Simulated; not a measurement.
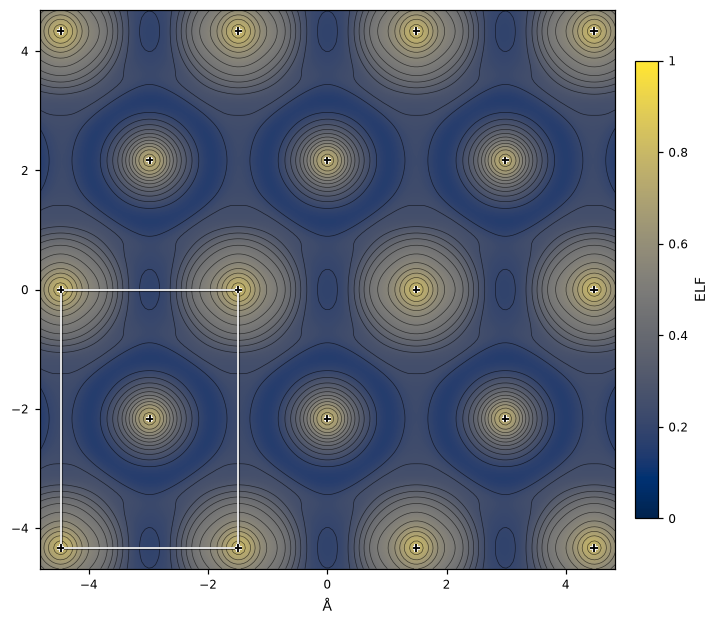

The electron localisation function on a plane through atoms (crosses mark nuclei in the plane).

Theory: Kohn-Sham DFT of a periodic cell, PBE, built-in PAW.

Candidates:
A. NiHg, a = 2.98 Å, b = 2.98 Å, c = 3.14 Å, α = 90.00°, β = 90.00°, γ = 90.00°. Space group P4/mmm; computed pressure about 18 GPa in this cell; the program warned that a starting moment wasn't kept; spin-polarised, but the moments vanished.
B. Cu, a = 3.62 Å, b = 3.62 Å, c = 3.62 Å, α = 90.00°, β = 90.00°, γ = 90.00°. Space group Fm-3m.

Q: Which system is this?

A: Candidate A: NiHg on the (011) plane of the conventional cell, which holds Hg and Ni. Ni–Hg (2.63 Å): the ELF is about 0.25 at the midpoint (no shared electron pair shows on this line). Hg–Hg (2.98 Å): the ELF is about 0.20 at the midpoint: no shared electron pair shows on this line.

Of two timed runs behind this (PBE single point), the shorter needed 0.45 s of wall time and the longer 1.8 s, on 2 threads of AMD EPYC 9R45 (Zen 5) or Intel Xeon 6975P-C (Granite Rapids). The hosts were shared, and the program was a development build.
